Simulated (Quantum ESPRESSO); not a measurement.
## Energy of Cr along an even scaling of the cell

System: Cr (2 atoms in the cell).
Method: Kohn-Sham DFT of a periodic cell, PBEsol, GBRV 1.5 PBEsol, spin-polarised (Quantum ESPRESSO 7.5).

The 7 runs differ only in the geometry, by an even scaling of the cell at fixed fractional positions. The structure derives from a Materials Project entry.

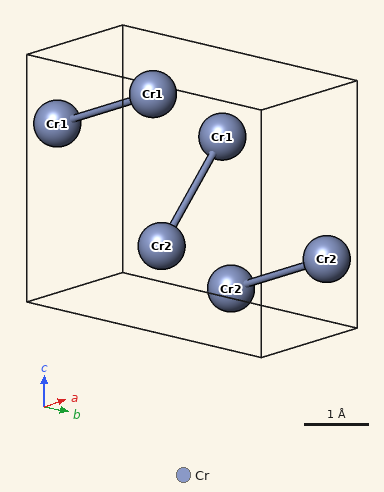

Figure 1. The structure of run 4 (ball-and-stick view of the cell 2 times as large as that of the calculation, set on its symmetry axes, seen at an oblique angle; atoms are numbered from 1 in the order of the input). An atom can appear more than once, as a periodic image.

### The input of run 4
```
&CONTROL
  calculation = 'scf'
  prefix = 'pwscf'
  outdir = './tmp'
  pseudo_dir = './pseudo'
  tprnfor = .true.
  tstress = .true.
  disk_io = 'low'
/
&SYSTEM
  ibrav = 0
  celldm(1) = 8
  nat = 2
  ntyp = 1
  ecutwfc = 45
  ecutrho = 360
  nbnd = 24
  occupations = 'smearing'
  smearing = 'fd'
  degauss = 0.00367493
  nspin = 2
  starting_magnetization(1) = 0.2143
/
&ELECTRONS
  conv_thr = 4d-10
  electron_maxstep = 120
  mixing_beta = 0.3
/
ATOMIC_SPECIES
Cr    51.9961 cr_pbesol_v1.5.uspp.F.UPF
CELL_PARAMETERS alat
  0.2709514131955  -0.5827502274215   0.0000000000000
  0.2709514131955   0.5827502274215   0.0000000000000
  0.0000000000000   0.0000000000000   0.9600542729969
ATOMIC_POSITIONS crystal
Cr     0.8705325800    0.1294674200    0.7500000000
Cr     0.1294674200    0.8705325800    0.2500000000
K_POINTS automatic
13 13 7 0 0 0
```

### File pp_density.in of run 4
```
&INPUTPP
  prefix = 'pwscf'
  outdir = './tmp'
  filplot = 'density.dat'
  plot_num = 0
/
&PLOT
  nfile = 1
  filepp(1) = 'density.dat'
  iflag = 3
  output_format = 6
  fileout = 'density.cube'
/
```

### File pp_potential.in of run 4
```
&INPUTPP
  prefix = 'pwscf'
  outdir = './tmp'
  filplot = 'potential.dat'
  plot_num = 11
/
&PLOT
  nfile = 1
  filepp(1) = 'potential.dat'
  iflag = 3
  output_format = 6
  fileout = 'potential.cube'
/
```

### File pp_spin.in of run 4
```
&INPUTPP
  prefix = 'pwscf'
  outdir = './tmp'
  filplot = 'spin.dat'
  plot_num = 6
/
&PLOT
  nfile = 1
  filepp(1) = 'spin.dat'
  iflag = 3
  output_format = 6
  fileout = 'spin.cube'
/
```

Command:
```bash
OMP_NUM_THREADS=1 mpirun -n 2 pw.x -nk 2 -in pw.in > pw.out
OMP_NUM_THREADS=1 mpirun -n 1 pp.x -in pp_density.in > pp_density.out
OMP_NUM_THREADS=1 mpirun -n 1 pp.x -in pp_potential.in > pp_potential.out
OMP_NUM_THREADS=1 mpirun -n 1 pp.x -in pp_spin.in > pp_spin.out
```

Lattice vectors (Å) and fractional positions of run 4:
```
   1.147051   -2.467025    0.000000
   1.147051    2.467025    0.000000
   0.000000    0.000000    4.064311
Cr  0.870533  0.129467  0.750000
Cr  0.129467  0.870533  0.250000
```

Run 6 has the same physical settings and fractional positions; its lattice vectors (Å) are:
```
   1.162145   -2.499490    0.000000
   1.162145    2.499490    0.000000
   0.000000    0.000000    4.117795
```

### Results, with one run withheld

```tsv
run	volume per atom (Å³)	free energy per atom, from the lowest run given (meV)	pressure (GPa)
1	10.811	28.49	15.76
2	11.041	10.35	9.24
3	11.271	1.16	3.34
4	11.501	0.00	−1.96
5	11.731	6.10	−6.76
6	11.961	?	?
7	12.191	37.25	−14.97
```

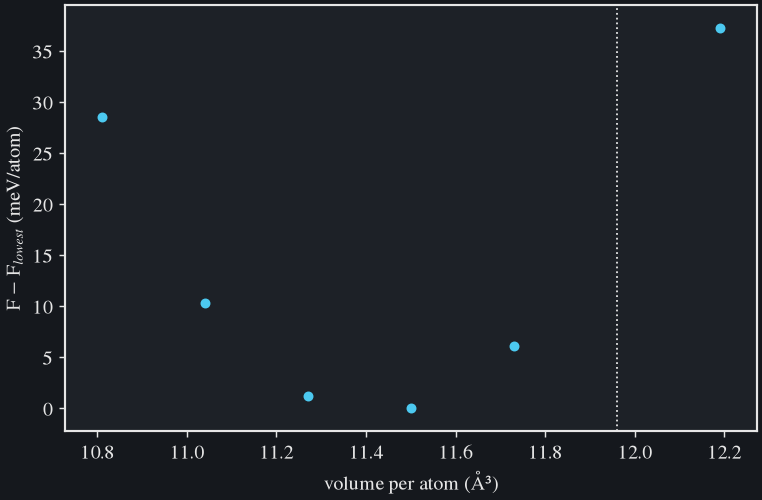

Figure 2. Free energy per atom of the runs given; the dotted line marks run 6.

Fit the runs given and predict run 6.

A cubic polynomial in V^(−2/3) (the Birch–Murnaghan form), fitted to the 6 runs given, misses them by at most 0.01 meV per atom. With x = V^(−2/3) − 0.19731 Å⁻², it reads F = −0.45017 + 126.39 x + 5.3597e+05 x² + 2.4168e+05 x³ (meV per atom). At run 6 it gives 18.73 meV per atom, and the run itself gives 18.73. The slope of the fit gives a pressure −dF/dV of −10.92 GPa there, and the run prints −11.07 GPa. The two needn't agree exactly: the fit is approximate, and the printed stress carries an error of its own. The fit has its minimum at 11.420 Å³ per atom, where V d²F/dV² gives 260 GPa. Cell shape and fractional positions are held, so this is the stiffness under even scaling; the relaxed bulk modulus wasn't computed.

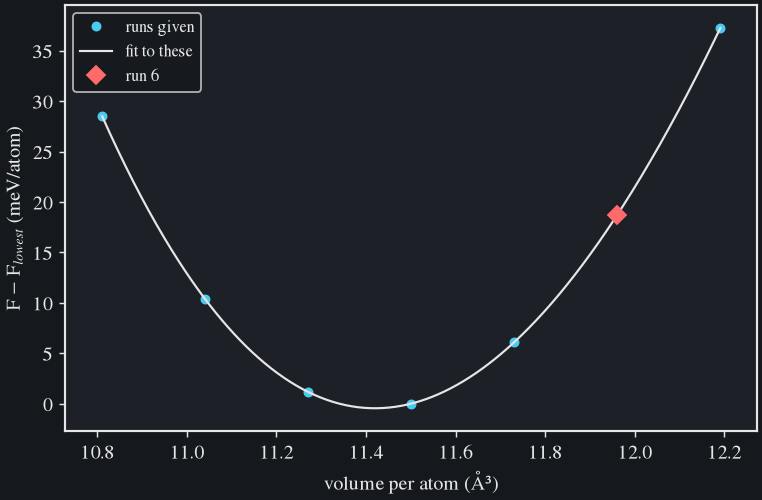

Figure 3. The fit and the withheld run.

### Some lines of the output (run 6)
```
[...]
     total energy              =    -350.72923967 Ry
     total energy              =    -350.72928279 Ry
     total energy              =    -350.72930290 Ry
     total energy              =    -350.72932571 Ry
     total energy              =    -350.72934840 Ry
     total energy              =    -350.72935037 Ry
     total energy              =    -350.72935032 Ry
     total energy              =    -350.72935075 Ry
     total energy              =    -350.72935076 Ry
     the Fermi energy is    18.5299 ev
!    total energy              =    -350.72935076 Ry
     The total energy is F=E-TS. E is the sum of the following terms:
     Computing stress (Cartesian axis) and pressure
          total   stress  (Ry/bohr**3)                   (kbar)     P=     -110.75
```

Notes on the run: negative rho.

Timing: 7 timed runs behind this (PBEsol single point; inputs of 2 atoms) took 89 s to 1.8 min of wall time each (median 95 s), on 2 MPI ranks of Arm Neoverse V2. The hosts were shared, so the times are rough.
